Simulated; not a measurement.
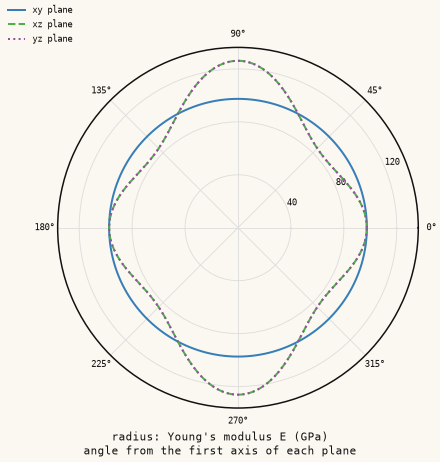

Plotted: Young's modulus as a function of direction in the xy, xz and yz planes.

How it was computed, with an electronic-structure code: plane-wave DFT, no spin polarisation; elastic constants in Voigt order on the axes of the given cell. Level: LDA.

> For which of these solids was it computed?
A. BN, P6_3/mmc (No. 194), 9.0 Å³/atom
B. GaP, P6_3mc (No. 186), 20.2 Å³/atom
C. ZnS, P6_3mc (No. 186), 19.6 Å³/atom

C, ZnS: E along x, y, z: 97.4, 97.4, 126 GPa. The others give: BN, E along x, y, z: 830, 830, 18 GPa; GaP, E along x, y, z: 141, 141, 175 GPa.

For ZnS, limits of the calculation: cell stressed by over 3 GPa.

Run times: 3 timed runs behind this (LDA elastic-constant) took 19 s to 4.2 min of wall time each, on 2 threads of AMD EPYC (Zen 3) or Intel Xeon at 2.5 GHz (Skylake/Cascade Lake). Shared hosts; development build.
